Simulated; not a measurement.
**Energy of InGaN₂ along an even scaling of the cell**

System: InGaN₂ (P3m1, 4 atoms in the cell).
Method: Kohn-Sham DFT of a periodic cell, r2SCAN, built-in PAW, no spin polarisation.

The 5 runs differ only in the geometry, by an even scaling of the cell at fixed fractional positions. The structure derives from a Materials Project entry.

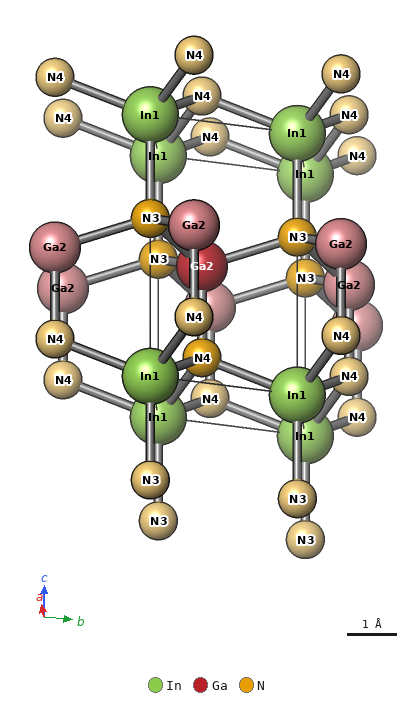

Figure 1. The structure of run 3 (ball-and-stick view of the cell of the calculation, seen at an oblique angle; neighbours outside the cell are drawn fainter; atoms are numbered from 1 in the order of the input).

**Input of run 3**
```yaml
crystal:
  lattice:
    - [3.3992882054, 0.0, 0.0]
    - [-1.6996441027, 2.9438699407, 0.0]
    - [0.0, 0.0, 5.551613]
  atoms:
    - { symbol: In, position: [0.0, 0.0, 0.998402] }
    - { symbol: Ga, position: [0.6666666667, 0.3333333333, 0.495356] }
    - { symbol: "N", position: [0.0, 0.0, 0.602224] }
    - { symbol: "N", position: [0.6666666667, 0.3333333333, 0.145617] }
hamiltonian:
  xc: r2scan
  pseudopotentials: { kind: paw }
kpoints:
  mp_grid: { grid: [9, 9, 5] }
scf:
  occupations: { method: fermi_dirac, width: 0.05 }
output:
  forces: true
  stress: true
  eigenvalues: true
```

Command:
```bash
dft run input.yaml --threads 2 --pin off --max-ram 5632MiB --backend cpu --events-out ev --progress --plain --runs-dir out
```

Lattice vectors (Å) and fractional positions of run 3:
```
   3.399288    0.000000    0.000000
  -1.699644    2.943870    0.000000
   0.000000    0.000000    5.551613
In  0.000000  0.000000  0.998402
Ga  0.666667  0.333333  0.495356
N   0.000000  0.000000  0.602224
N   0.666667  0.333333  0.145617
```

Run 4 differs from it as follows:
```diff
-    - [3.3992882054, 0.0, 0.0]
-    - [-1.6996441027, 2.9438699407, 0.0]
-    - [0.0, 0.0, 5.551613]
+    - [3.4440208116, 0.0, 0.0]
+    - [-1.7220104058, 2.982609514, 0.0]
+    - [0.0, 0.0, 5.6246689173]
```

**Results, with one run withheld**

| run | volume per atom (Å³) | free energy per atom, from the lowest run given (meV) | pressure (GPa) | gap on the mesh (eV) |
| --- | --- | --- | --- | --- |
| 1 | 13.056 | 5.55 | 5.29 | 0.82 |
| 2 | 13.611 | 0.00 | −1.82 | 0.64 |
| 3 | 13.889 | 5.81 | −4.82 | 0.54 |
| 4 | 14.444 | ? | ? | ? |
| 5 | 14.722 | 50.66 | −12.01 | 0.27 |

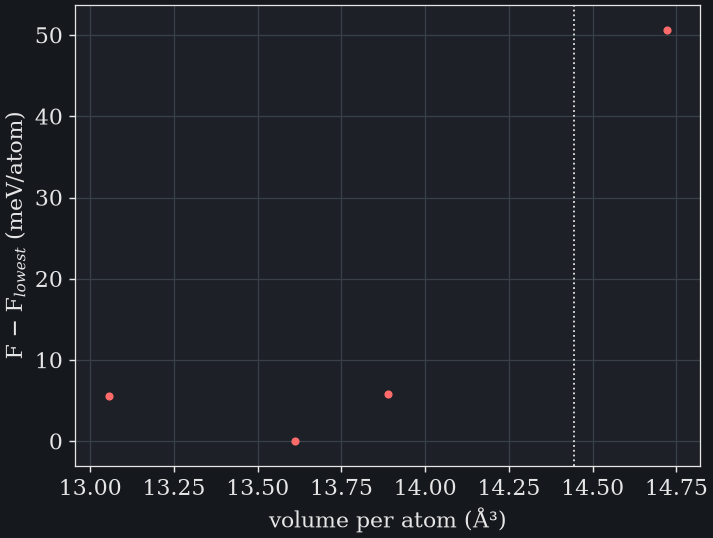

Figure 2. Free energy per atom of the runs given; the dotted line marks run 4.

Estimate the energy of run 4 from the others.

A quadratic polynomial in V^(−2/3) (the Birch–Murnaghan form), fitted to the 4 runs given, misses them by at most 0.04 meV per atom. With x = V^(−2/3) − 0.17383 Å⁻², it reads F = 3.3263 − 2847.1 x + 4.8844e+05 x² (meV per atom). At run 4 it gives 31.52 meV per atom, and the run itself gives 31.65. The slope of the fit gives a pressure −dF/dV of −9.91 GPa there, and the run prints −9.88 GPa. The fit has its minimum at 13.458 Å³ per atom, where V d²F/dV² gives 161 GPa. Cell shape and fractional positions are held, so this is the stiffness under even scaling; the relaxed bulk modulus wasn't computed. The gap on the mesh goes, without turning, from 0.82 eV in run 1 to 0.27 eV in run 5; run 4 has 0.36 eV. These are gaps of this functional on this mesh, which can miss the band edges; they aren't the measured gap.

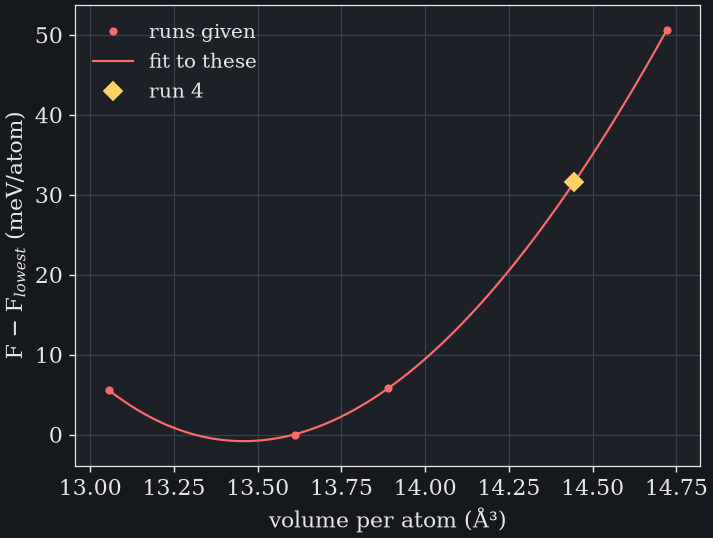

Figure 3. The fit and the withheld run.

**Output, shortened to warnings, some set-up lines, iterations and results (run 4)**
```
Basis set: ecut = 500 eV, 1473 PW (Γ), exchange–correlation on 108×108×180 points (64 copies of the dense FFT grid, shifted against one another)
Symmetry: 6 space group operations
k-points: 50 of 405 (time reversal used)
Initial density: superposition of atomic densities (neutral atoms: chi_scale 0, normalization atom), corrected by the library's trained network
[...]
SCF iter   1: F=—  HF=-10172.710767 eV  |F-HF|=—  |Δ(HF+E_count)|=         —  Δρ=1.04e-2  dr2=2.94e-2  dr2_τ=1.27e-1  ethr=1.77e-3  ⟨swp⟩=6.0  Hψ=4889  notcnv=0
SCF iter   2: F=—  HF=-10172.752079 eV  |F-HF|=—  |Δ(HF+E_count)|=   4.13e-2  Δρ=5.04e-3  dr2=9.29e-3  dr2_τ=3.86e-4  ethr=8.16e-5  ⟨swp⟩=2.1  Hψ=2604  notcnv=0
SCF iter   3: F=—  HF=-10172.751505 eV  |F-HF|=—  |Δ(HF+E_count)|=   5.74e-4  Δρ=2.73e-3  dr2=1.93e-3  dr2_τ=1.18e-4  ethr=2.58e-5  ⟨swp⟩=2.5  Hψ=1969  notcnv=0
SCF iter   4: F=—  HF=-10172.751571 eV  |F-HF|=—  |Δ(HF+E_count)|=   6.62e-5  Δρ=3.11e-4  dr2=5.06e-5  dr2_τ=9.32e-6  ethr=5.37e-6  ⟨swp⟩=2.0  Hψ=1998  notcnv=0
SCF iter   5: F=—  HF=-10172.751603 eV  |F-HF|=—  |Δ(HF+E_count)|=   3.16e-5  Δρ=1.23e-4  dr2=5.91e-6  dr2_τ=7.32e-7  ethr=1.40e-7  ⟨swp⟩=2.0  Hψ=1947  notcnv=0
SCF iter   6: F=—  HF=-10172.751607 eV  |F-HF|=—  |Δ(HF+E_count)|=   3.81e-6  Δρ=5.80e-5  dr2=2.20e-6  dr2_τ=2.68e-7  ethr=1.64e-8  ⟨swp⟩=2.0  Hψ=1953  notcnv=0
SCF iter   7: F=-10172.751607 eV  HF=-10172.751607 eV  |F-HF|=1.94e-9  |Δ(HF+E_count)|=   1.38e-7  Δρ=1.31e-5  dr2=9.08e-8  dr2_τ=1.15e-8  ethr=2.78e-10  ⟨swp⟩=3.6  Hψ=5091  …
SCF 1 converged in 7 iterations: F = -10172.751607 eV  dr2 = 9.08e-8
SCF converged after 7 iterations
Free energy (F): -10172.751607 eV
Harris-Foulkes:  -10172.751607 eV  (|F-HF|=1.94e-9)
Internal energy: -10172.751467 eV  (E = F + TS)
E sigma→0 (E₀):  -10172.751537 eV
Entropy (-TS):   -0.000140 eV (-0.035 meV/atom)
Fermi energy:    8.648335 eV
--- Per-component energies (eV) ---
  E_band       = -62.890615
  E_kinetic    = 614.635552
  E_local      = -3365.338483  (includes V_loc(G=0)·N_el)
  E_nonlocal   = 891.369018
  E_hartree    = 1448.487344
  E_xc         = -378.651226
  E_vxc        = -329.683723  (∫ρ·V_xc dr)
  E_paw        = -6454.143134  (= ΣΔE_a)
  E_vpaw       = -790.637153  (= ΣTr[D̂ρ^β])
  E_aug_tail   = 0.000009  (compensation charges beyond the density's cutoff)
  E_vtau       = 19.790444  (kinetic-family band-sum trace: ∫τ·v_τ [+ j·A + Jᵃ·Aᵃ] dr)
  E_ewald      = -2929.363894
  E_core_change = 0.253347  (= ΣΔE_core)
  E_smearing   = -0.000140  (= −TS)
  E_closure    = -0.000000  (closes the sum)
  Σ components = -10172.751607   (vs F -10172.751607, Δ=0.00e0)
--- Forces (eV/Å), atoms counted from 1 ---
  atom   1  In     0.00000000    -0.00000000     0.16225473
  atom   2  Ga    -0.00000000     0.00000000    -0.16482212
  atom   3  N      0.00000000    -0.00000000     0.06182947
  atom   4  N      0.00000000     0.00000000    -0.05920685
  max |Σ_I F_I| component: 5.52e-5 eV/Å
--- Stress (GPa, compression-positive) ---
       -9.850188      -0.000000      -0.000000
       -0.000000      -9.850188      -0.000000
       -0.000000      -0.000000      -9.952391
  P = ⅓ Tr σ = -9.8843 GPa (-98.843 kbar)
```

Run times: 5 timed runs behind this (r2SCAN single point; inputs of 4 atoms) needed 7 to 8.3 s of wall time each (median 8 s), on 2 threads of Arm Neoverse V2. The hosts were shared with other jobs. The program was a development build.
